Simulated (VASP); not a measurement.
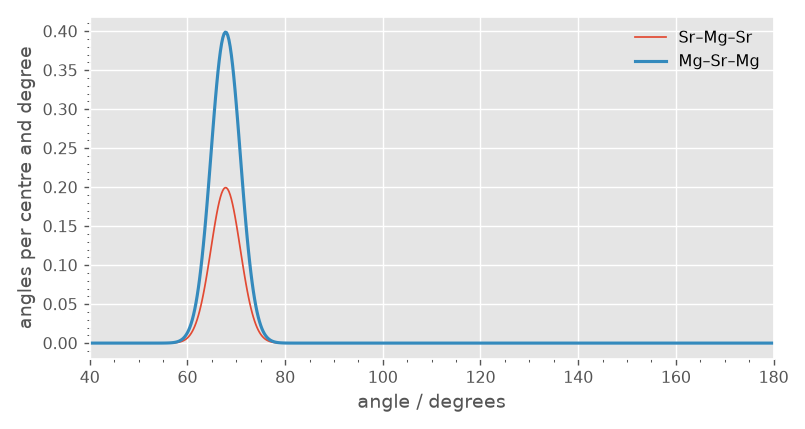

Bond-angle distributions computed from the structure of SrMg₂; each angle is a Gaussian of σ = 3.0°. Bonds counted: Mg–Sr up to 4.02 Å. Basis of the simulation: a cell listed in the Materials Project, as set up for an electronic-structure calculation.

Give the groups of angles for each curve.

Answer. Sr–Mg–Sr: 68° (1.5 per centre)
Mg–Sr–Mg: 68° (3 per centre)

The structure has space group P-3m1 (No. 164); other forms of this composition would give other results.

Run time: the PBE single point behind this (6 atoms in its input) took 2.3 min of wall time on one MPI rank of Intel Xeon Platinum 8259CL (Skylake/Cascade Lake). The host was shared, so the time is rough.
